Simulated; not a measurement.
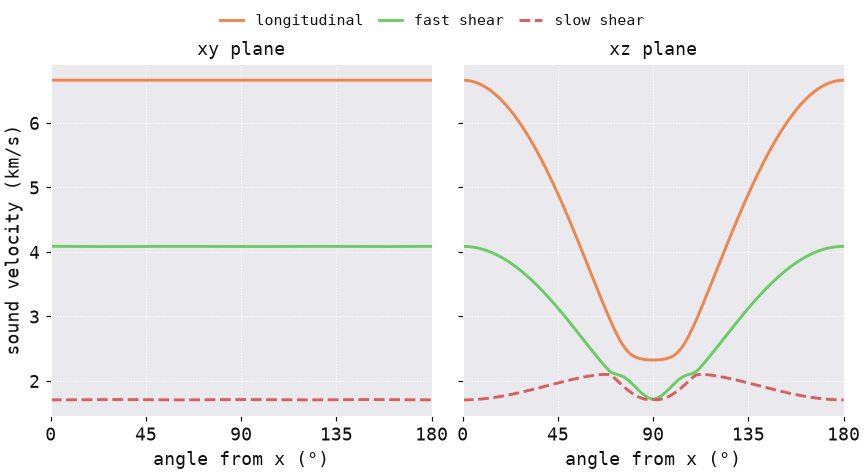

Plotted: sound velocities against the direction of travel in the xy and xz planes, from the elastic constants and the density for MoS₂, space group R3m (No. 160).

Structure:
```
CELL_PARAMETERS angstrom
1.58000 0.91221 6.15000
-1.58000 0.91221 6.15000
0.00000 -1.82443 6.15000
ATOMIC_POSITIONS crystal
Mo 0.00000 0.00000 0.00000
S 0.41700 0.41700 0.41700
S 0.25000 0.25000 0.25000
```

Calculation: plane-wave DFT, no spin polarisation; elastic constants in Voigt order on the axes of the given cell. Level: PBEsol.

- k mesh: 8×8×8
- occupations: fixed
- potentials: built-in PAW
- wave cutoff: 420 eV
- density cutoff: 1680 eV
- program settings: xc grid level 2, xc grid task forces

> How fast does sound travel along the Cartesian axes?

Along x the longitudinal wave runs at 6.66 km/s and the transverse ones at 4.09 and 1.71 km/s; along y the longitudinal wave runs at 6.66 km/s and the transverse ones at 4.08 and 1.71 km/s; along z the longitudinal wave runs at 2.32 km/s and the transverse ones at 1.72 and 1.72 km/s; along x + y they run at 6.66, 4.08 and 1.71 km/s (density 5 g/cm³).

The computed values:

Stiffness matrix C (GPa), Voigt order:
```tsv
	xx	yy	zz	yz	xz	xy
xx	221.8	55.2	9.1	3.2	0.0	0.0
yy	55.2	221.8	9.1	-3.2	0.0	0.0
zz	9.1	9.1	27.0	0.0	0.0	0.0
yz	3.2	-3.2	0.0	14.7	0.0	0.0
xz	0.0	0.0	0.0	0.0	14.7	3.2
xy	0.0	0.0	0.0	0.0	3.2	83.3
```

Cost: the PBEsol elastic-constant run behind this (3 atoms in its input) took 2.6 min (wall time) on 2 threads of Arm Neoverse V2, with a peak memory of 0.52 GiB. Command: `dft run input.yaml --threads 2 --pin off --max-ram 5632MiB --backend cpu --events-out ev --progress --plain --runs-dir out`. The host was shared, so the time is rough. The program was a development build.
